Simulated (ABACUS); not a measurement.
HgS: band-structure run (part 2 of 3)

Continued. System: HgS (Fm-3m, 2 atoms in the cell). Method: Kohn-Sham DFT of a periodic cell, PBE, spin-orbit coupling, PseudoDojo NC FR 0.4 PBE stringent, no spin polarisation (ABACUS 3.10.1); cutoff 1360.57 eV, 5×5×5 k-mesh, fermi-dirac of 0.05 eV. The structure derives from a Materials Project entry.

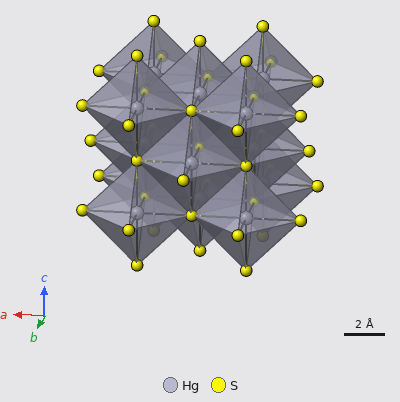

Figure 1. The structure (polyhedral view of the cell 4 times as large as that of the calculation, set on its symmetry axes, seen at an oblique angle; polyhedra are completed across the faces of the cell).

What the program printed, continued
```
----------------------------------------------------------
 E_KohnSham     -354.2348388377      -4819.6122383048
 E_Harris       -354.2348425597      -4819.6122889444
 E_Fermi        0.7647745583         10.4052916787
----------------------------------------------------------

 LCAO ALGORITHM --------------- ION=   1  ELEC=  10--------------------------------
total magnetism (Bohr mag/cell)	3.18993e-16	9.21858e-16	1.23377e-15
       absolute magnetism (Bohr mag/cell) = 3.26411e-15

 Density error is 1.07853544452e-08
----------------------------------------------------------
     Energy           Rydberg                 eV
----------------------------------------------------------
 E_KohnSham     -354.2348388377      -4819.6122383041
 E_KS(sigma->0) -354.2343641615      -4819.6057800031
 E_Harris       -354.2348383119      -4819.6122311510
 E_band         -32.4877546455       -442.0185784052
 E_one_elec     -171.0447780392      -2327.1835944784
 E_Hartree      92.4212280690        1257.4553178963
 E_xc           -61.2920420445       -833.9210138606
 E_Ewald        -214.3182974706      -2915.9500312594
 E_entropy(-TS) -0.0009493524        -0.0129166020
 E_descf        0.0000000000         0.0000000000
 E_exx          0.0000000000         0.0000000000
 E_Fermi        0.7647745226         10.4052911931
----------------------------------------------------------

 charge density convergence is achieved
 final etot is -4819.6122383 eV
 EFERMI = 10.405291193 eV

 STATE ENERGY(eV) AND OCCUPATIONS    NSPIN == 4
 1/125 kpoint (Cartesian) = 0.0000 0.0000 0.0000 (1235 pws)
       1       -103.922     0.00800000
       2       -103.922     0.00800000
       3       -64.5227     0.00800000
       4       -64.5227     0.00800000
       5       -47.3070     0.00800000
       6       -47.3070     0.00800000
       7       -47.3070     0.00800000
       8       -47.3070     0.00800000
       9       -2.81010     0.00800000
      10       -2.81010     0.00800000
      11        3.02594     0.00800000
      12        3.02594     0.00800000
      13        3.02594     0.00800000
      14        3.02594     0.00800000
      15        4.79118     0.00800000
      16        4.79118     0.00800000
      17        4.79874     0.00800000
      18        4.79874     0.00800000
      19        4.79874     0.00800000
      20        4.79874     0.00800000
      21        8.95981     0.00800000
      22        8.95981     0.00800000
      23        9.17257     0.00800000
      24        9.17257     0.00800000
      25        9.17257     0.00800000
      26        9.17257     0.00800000
      27        9.48318     0.00800000
      28        9.48318     0.00800000
      29        19.8228    1.27057e-84
      30        19.8228    1.27057e-84
      31        19.8325    1.04553e-84
      32        19.8325    1.04553e-84
      33        19.8325    1.04553e-84
      34        19.8325    1.04553e-84
      35        20.0739    8.36938e-87
      36        20.0739    8.36938e-87
      37        22.2561        0.00000
      38        22.2561        0.00000
      39        22.2561        0.00000
      40        22.2561        0.00000
      41        22.9175        0.00000
      42        22.9175        0.00000
      43        22.9175        0.00000
      44        22.9175        0.00000
      45        26.9381        0.00000
      46        26.9381        0.00000

 2/125 kpoint (Cartesian) = -0.035832 0.035832 0.035832 (1222 pws)
       1       -103.922     0.00800000
       2       -103.922     0.00800000
       3       -64.5358     0.00800000
       4       -64.5358     0.00800000
       5       -47.3121     0.00800000
       6       -47.3121     0.00800000
       7       -47.3084     0.00800000
       8       -47.3084     0.00800000
       9       -2.48598     0.00800000
      10       -2.48598     0.00800000
      11        2.95623     0.00800000
      12        2.95623     0.00800000
      13        3.00397     0.00800000
      14        3.00397     0.00800000
      15        4.55163     0.00800000
      16        4.55163     0.00800000
      17        4.77874     0.00800000
      18        4.77874     0.00800000
      19        4.78322     0.00800000
      20        4.78322     0.00800000
      21        6.80478     0.00800000
      22        6.80478     0.00800000
      23        9.52471     0.00800000
      24        9.52471     0.00800000
      25        9.58370     0.00800000
      26        9.58370     0.00800000
      27        11.9671    2.17511e-16
      28        11.9671    2.17511e-16
      29        16.9913    4.98727e-60
      30        16.9913    4.98727e-60
      31        18.1571    3.72667e-70
      32        18.1571    3.72667e-70
      33        18.7169    5.11679e-75
      34        18.7169    5.11679e-75
      35        20.8676        0.00000
      36        20.8676        0.00000
      37        20.9057        0.00000
      38        20.9057        0.00000
      39        21.6473        0.00000
      40        21.6473        0.00000
      41        25.9190        0.00000
      42        25.9190        0.00000
      43        26.6799        0.00000
      44        26.6799        0.00000
      45        29.3517        0.00000
      46        29.3517        0.00000

 3/125 kpoint (Cartesian) = -0.071665 0.071665 0.071665 (1213 pws)
       1       -103.922     0.00800000
       2       -103.922     0.00800000
       3       -64.5599     0.00800000
       4       -64.5599     0.00800000
       5       -47.3213     0.00800000
       6       -47.3213     0.00800000
       7       -47.3107     0.00800000
       8       -47.3107     0.00800000
       9       -1.82998     0.00800000
      10       -1.82998     0.00800000
      11        2.82305     0.00800000
      12        2.82305     0.00800000
      13        2.84157     0.00800000
      14        2.84157     0.00800000
      15        3.96131     0.00800000
      16        3.96131     0.00800000
      17        4.62966     0.00800000
      18        4.62966     0.00800000
      19        4.80925     0.00800000
      20        4.80925     0.00800000
      21        5.77244     0.00800000
      22        5.77244     0.00800000
      23        10.2960     0.00719137
      24        10.2960     0.00719137
      25        10.3626     0.00561157
      26        10.3626     0.00561157
      27        13.5677    2.72187e-30
      28        13.5677    2.72187e-30
      29        15.1978    1.88696e-44
      30        15.1978    1.88696e-44
      31        16.0355    9.99651e-52
      32        16.0355    9.99651e-52
      33        16.7213    1.10461e-57
      34        16.7213    1.10461e-57
      35        22.1597        0.00000
      36        22.1597        0.00000
      37        22.2257        0.00000
      38        22.2257        0.00000
      39        22.4651        0.00000
      40        22.4651        0.00000
      41        26.1788        0.00000
      42        26.1788        0.00000
      43        28.6878        0.00000
      44        28.6878        0.00000
      45        29.0105        0.00000
      46        29.0105        0.00000

 4/125 kpoint (Cartesian) = -0.10750 0.10750 0.10750 (1202 pws)
       1       -103.922     0.00800000
       2       -103.922     0.00800000
       3       -64.5599     0.00800000
       4       -64.5599     0.00800000
       5       -47.3213     0.00800000
       6       -47.3213     0.00800000
       7       -47.3107     0.00800000
       8       -47.3107     0.00800000
       9       -1.82998     0.00800000
      10       -1.82998     0.00800000
      11        2.82305     0.00800000
      12        2.82305     0.00800000
      13        2.84157     0.00800000
      14        2.84157     0.00800000
      15        3.96131     0.00800000
      16        3.96131     0.00800000
      17        4.62966     0.00800000
      18        4.62966     0.00800000
      19        4.80925     0.00800000
      20        4.80925     0.00800000
      21        5.77244     0.00800000
      22        5.77244     0.00800000
      23        10.2960     0.00719137
      24        10.2960     0.00719137
      25        10.3626     0.00561157
      26        10.3626     0.00561157
      27        13.5677    2.72187e-30
      28        13.5677    2.72187e-30
      29        15.1978    1.88696e-44
      30        15.1978    1.88696e-44
      31        16.0355    9.99651e-52
      32        16.0355    9.99651e-52
      33        16.7213    1.10461e-57
      34        16.7213    1.10461e-57
      35        22.1597        0.00000
      36        22.1597        0.00000
      37        22.2257        0.00000
      38        22.2257        0.00000
      39        22.4651        0.00000
      40        22.4651        0.00000
      41        26.1788        0.00000
      42        26.1788        0.00000
      43        28.6878        0.00000
      44        28.6878        0.00000
      45        29.0105        0.00000
      46        29.0105        0.00000

 5/125 kpoint (Cartesian) = -0.14333 0.14333 0.14333 (1192 pws)
       1       -103.922     0.00800000
       2       -103.922     0.00800000
       3       -64.5358     0.00800000
       4       -64.5358     0.00800000
       5       -47.3121     0.00800000
       6       -47.3121     0.00800000
       7       -47.3084     0.00800000
       8       -47.3084     0.00800000
       9       -2.48598     0.00800000
      10       -2.48598     0.00800000
      11        2.95623     0.00800000
      12        2.95623     0.00800000
      13        3.00397     0.00800000
      14        3.00397     0.00800000
      15        4.55163     0.00800000
      16        4.55163     0.00800000
      17        4.77874     0.00800000
      18        4.77874     0.00800000
      19        4.78322     0.00800000
      20        4.78322     0.00800000
      21        6.80478     0.00800000
      22        6.80478     0.00800000
      23        9.52471     0.00800000
      24        9.52471     0.00800000
      25        9.58370     0.00800000
      26        9.58370     0.00800000
      27        11.9671    2.17511e-16
      28        11.9671    2.17511e-16
      29        16.9913    4.98727e-60
      30        16.9913    4.98727e-60
      31        18.1571    3.72667e-70
      32        18.1571    3.72667e-70
      33        18.7169    5.11679e-75
      34        18.7169    5.11679e-75
      35        20.8676        0.00000
      36        20.8676        0.00000
      37        20.9057        0.00000
      38        20.9057        0.00000
      39        21.6473        0.00000
      40        21.6473        0.00000
      41        25.9190        0.00000
      42        25.9190        0.00000
      43        26.6799        0.00000
      44        26.6799        0.00000
      45        29.3517        0.00000
      46        29.3517        0.00000

 6/125 kpoint (Cartesian) = 0.035832 -0.035832 0.035832 (1237 pws)
       1       -103.922     0.00800000
       2       -103.922     0.00800000
       3       -64.5358     0.00800000
       4       -64.5358     0.00800000
       5       -47.3121     0.00800000
       6       -47.3121     0.00800000
       7       -47.3084     0.00800000
       8       -47.3084     0.00800000
       9       -2.48598     0.00800000
      10       -2.48598     0.00800000
      11        2.95623     0.00800000
      12        2.95623     0.00800000
      13        3.00397     0.00800000
      14        3.00397     0.00800000
      15        4.55163     0.00800000
      16        4.55163     0.00800000
      17        4.77874     0.00800000
      18        4.77874     0.00800000
      19        4.78322     0.00800000
      20        4.78322     0.00800000
      21        6.80478     0.00800000
      22        6.80478     0.00800000
      23        9.52471     0.00800000
      24        9.52471     0.00800000
      25        9.58370     0.00800000
      26        9.58370     0.00800000
      27        11.9671    2.17511e-16
      28        11.9671    2.17511e-16
      29        16.9913    4.98727e-60
      30        16.9913    4.98727e-60
      31        18.1571    3.72667e-70
      32        18.1571    3.72667e-70
      33        18.7169    5.11679e-75
      34        18.7169    5.11679e-75
      35        20.8676        0.00000
      36        20.8676        0.00000
      37        20.9057        0.00000
      38        20.9057        0.00000
      39        21.6473        0.00000
      40        21.6473        0.00000
      41        25.9190        0.00000
      42        25.9190        0.00000
      43        26.6799        0.00000
      44        26.6799        0.00000
      45        29.3517        0.00000
      46        29.3517        0.00000

[... levels at 119 further k points ...]

-------------------------------------------------------------------------------------------
       Total Magnetism (uB)                    x                    y                    z
-------------------------------------------------------------------------------------------
                        Hg1         0.0000000000         0.0000000000         0.0000000000
                         S1         0.0000000000         0.0000000000         0.0000000000
-------------------------------------------------------------------------------------------

-------------------------------------------------------------------------------------------
       Total Magnetism (uB)       Magnitude (uB)       Polar (degree)     Azimuth (degree)
-------------------------------------------------------------------------------------------
                        Hg1         0.0000000000                 -nan         0.0000000000
                         S1         0.0000000000                 -nan         0.0000000000
-------------------------------------------------------------------------------------------

 correction force for each atom along direction 1 is -3.85513e-14
 correction force for each atom along direction 2 is 2.52857e-14
 correction force for each atom along direction 3 is 1.88644e-15
------------------------------------------------------------------------------------------
 TOTAL-FORCE (eV/Angstrom)
------------------------------------------------------------------------------------------
                       Hg1         0.0000000000         0.0000000000         0.0000000000
                        S1         0.0000000000         0.0000000000         0.0000000000
------------------------------------------------------------------------------------------

----------------------------------------------------------------
 TOTAL-STRESS (KBAR)
----------------------------------------------------------------
       -19.0981469629        -0.0000000000         0.0000000000
        -0.0000000000       -19.0981469624        -0.0000000002
         0.0000000000        -0.0000000002       -19.0981469626
----------------------------------------------------------------
 TOTAL-PRESSURE: -19.098147 KBAR

 --------------------------------------------
 !FINAL_ETOT_IS -4819.6122383041210924 eV
 --------------------------------------------
```

Standard output
```
ABACUS v3.10.1

               Atomic-orbital Based Ab-initio Computation at UStc

%%%%%%%%%%%%%%%%%%%%%%%%%%%%%%%%%%%%%%%%%%%%%%%%%%%%%%%%%%%%%%%%%%%%%%%%%%%%%%%%%%%%%%%%%%%%%%%%%%%%%%%%%
 Warning: the number of valence electrons in pseudopotential > 12 for Hg: [Xe] 4f14 5d10 6s2
 Pseudopotentials with additional electrons can yield (more) accurate outcomes, but may be less efficient.
 If you're confident that your chosen pseudopotential is appropriate, you can safely ignore this warning.
%%%%%%%%%%%%%%%%%%%%%%%%%%%%%%%%%%%%%%%%%%%%%%%%%%%%%%%%%%%%%%%%%%%%%%%%%%%%%%%%%%%%%%%%%%%%%%%%%%%%%%%%%

 UNIFORM GRID DIM        : 48 * 48 * 48
 UNIFORM GRID DIM(BIG)   : 12 * 12 * 12
 ---------------------------------------------------------
 Self-consistent calculations for electrons
 ---------------------------------------------------------
 SPIN    KPOINTS         PROCESSORS  THREADS     NBASE
 4       125             4           4           78
 ---------------------------------------------------------
 Use Systematically Improvable Atomic bases
 ---------------------------------------------------------
 ELEMENT ORBITALS        NBASE       NATOM       XC
 Hg      3s2p2d1f-7au    26          1
 S       2s2p1d-7au      13          1
 ---------------------------------------------------------
 Initial plane wave basis and FFT box
 ---------------------------------------------------------
 -------------------------------------------
 SELF-CONSISTENT :
 -------------------------------------------
 START CHARGE      : atomic
 ITER     TMAGX      TMAGY      TMAGZ       AMAG        ETOT/eV          EDIFF/eV         DRHO     TIME/s
 GV1      6.45e-16  -1.52e-15   5.97e-16   3.26e-15  -4.81939531e+03   0.00000000e+00   4.6416e-02   1.20
 GV2      6.60e-16  -4.89e-16   8.55e-16   2.55e-15  -4.81961019e+03  -2.14872964e-01   1.8797e-02   1.19
 GV3      2.15e-15   2.37e-15  -1.32e-15   5.12e-15  -4.81961186e+03  -1.67290875e-03   1.1134e-02   1.18
 GV4     -7.79e-16   2.48e-15   1.53e-15   3.85e-15  -4.81961222e+03  -3.58243639e-04   8.9144e-04   1.20
 GV5      6.47e-16   1.45e-16  -8.86e-16   2.59e-15  -4.81961224e+03  -1.95065595e-05   1.3919e-04   1.19
 GV6      5.94e-16   2.20e-16   5.15e-16   2.91e-15  -4.81961224e+03  -4.57301142e-07   4.8588e-05   1.20
 GV7     -6.51e-16   1.79e-15   3.03e-15   5.86e-15  -4.81961224e+03  -3.52988027e-07   3.1395e-06   1.21
 GV8     -4.70e-16   4.60e-16  -6.44e-17   2.38e-15  -4.81961224e+03  -1.60711354e-09   1.7737e-06   1.20
 GV9     -3.38e-16  -1.57e-16   2.25e-16   2.07e-15  -4.81961224e+03  -3.00077023e-10   1.1804e-07   1.20
 GV10     3.19e-16   9.22e-16   1.23e-15   3.26e-15  -4.81961224e+03   6.28769639e-10   1.0785e-08   1.22
----------------------------------------------------------------
 TOTAL-STRESS (KBAR)
----------------------------------------------------------------
       -19.0981469629        -0.0000000000         0.0000000000
        -0.0000000000       -19.0981469624        -0.0000000002
         0.0000000000        -0.0000000002       -19.0981469626
----------------------------------------------------------------
 TOTAL-PRESSURE: -19.098147 KBAR
```

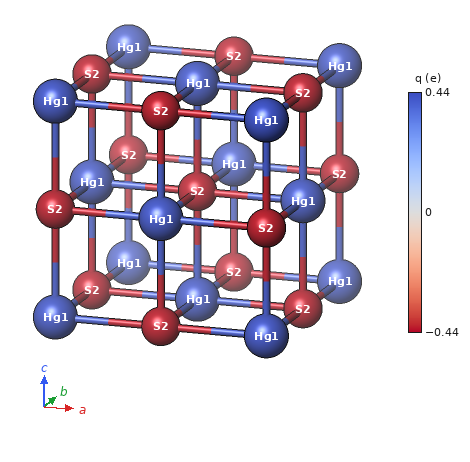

Figure 2. Mulliken charges, as the colour of each atom (ball-and-stick view of the cell 4 times as large as that of the calculation, set on its symmetry axes, seen slightly off an axis; atoms are numbered from 1 in the order of the input). By element: Hg +0.42 and S −0.42 e.

The run was set up as follows.

The input
```
INPUT_PARAMETERS
suffix              HgS
calculation         scf
basis_type          lcao
pseudo_dir          ./
orbital_dir         ./
symmetry            0
dft_functional      pbe
ecutwfc             100
pseudo_rcut         10
nspin               4
nbands              46
ks_solver           scalapack_gvx
smearing_method     fd
smearing_sigma      0.00367493
scf_thr             1e-07
scf_nmax            100
mixing_type         broyden
mixing_beta         0.4
cal_force           1
cal_stress          1
noncolin            0
lspinorb            1
out_mul             1
out_chg             1
```

File STRU
```
ATOMIC_SPECIES
Hg 200.5920 Hg.upf
S 32.0600 S.upf

NUMERICAL_ORBITAL
Hg_confined-atom_7au_3s2p2d1f.orb
S_confined-atom_7au_2s2p1d.orb

LATTICE_CONSTANT
1.8897261246

LATTICE_VECTORS
0.0000000000 2.7907650000 2.7907650000
2.7907650000 0.0000000000 2.7907650000
2.7907650000 2.7907650000 0.0000000000

ATOMIC_POSITIONS
Cartesian

Hg
0.0
1
0.0000000000 0.0000000000 0.0000000000 1 1 1

S
0.0
1
2.7907650000 2.7907650000 2.7907650000 1 1 1
```

File KPT
```
K_POINTS
0
Gamma
5 5 5 0 0 0
```

Run as:
```bash
OMP_NUM_THREADS=1 mpirun -np 4 abacus > log
```
